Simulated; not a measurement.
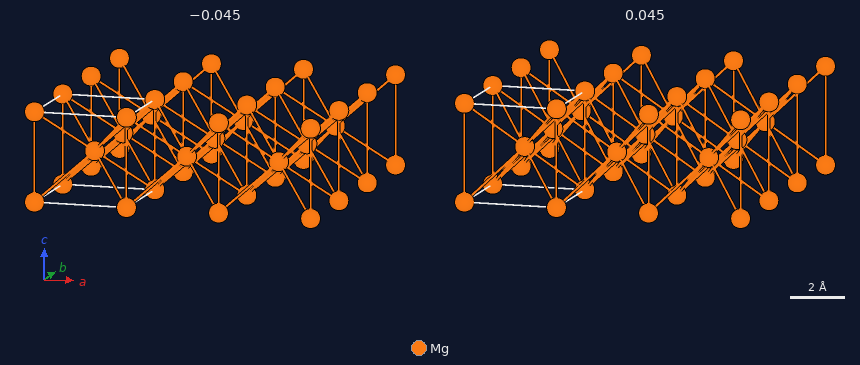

A crystal of Mg (set up in Im-3m), under strain along c alone (the other axes held, atoms fixed by symmetry), with energies (extrapolated to zero smearing) counted from the relaxed crystal, which is the row at zero. The picture shows the first and the last member. A ball-and-stick model of the cell of the calculation, repeated 3 × 3 × 1 with one cell outlined, seen slightly off an axis.

Computed with an electronic-structure code: DFT PBE, scalar-relativistic, plane waves, PAW. Set-up: plane-wave cutoff 420 eV; k-point mesh 14 × 14 × 14; occupations gaussian; smearing width 0.1 eV; no spin polarisation.

| strain | energy (meV/atom) | a (Å) | c (Å) |
| --- | --- | --- | --- |
| −0.045 | 5.92 | 3.580 | 3.419 |
| −0.03 | ? | ? | ? |
| −0.015 | 0.58 | 3.580 | 3.526 |
| 0.0 | 0.00 | 3.580 | 3.580 |
| 0.015 | 0.51 | 3.580 | 3.633 |
| 0.03 | 1.74 | 3.580 | 3.687 |
| 0.045 | 3.73 | 3.580 | 3.741 |

### Fill in the missing row.

A parabola through three neighbouring rows (−0.045, −0.015, 0.0) gives, with Lagrange weights, (0.3333)(5.92) + (1.0000)(0.58) + (−0.3333)(0.00) = 2.55 meV/atom. The calculation gives 2.46 meV/atom (a = 3.580 Å, c = 3.472 Å). The estimate is 0.09 meV/atom too high. From the first member to the last: Mg–Mg 3.419 → 3.741 Å, Mg–Mg 3.054 → 3.147 Å.

The whole series:

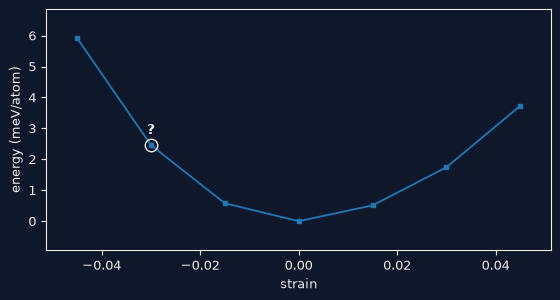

Time and hardware: 7 of the runs behind this (PBE single point; inputs of 2 atoms) took 6.9 to 16 s of wall time each (median 12 s), on one thread of Arm Neoverse N1. Launch command: `dft run input.yaml --threads 1 --pin off --max-ram 1331MiB --backend cpu --events-out ev --progress --plain --runs-dir out`. The hosts were shared with other jobs. The program was a development build.
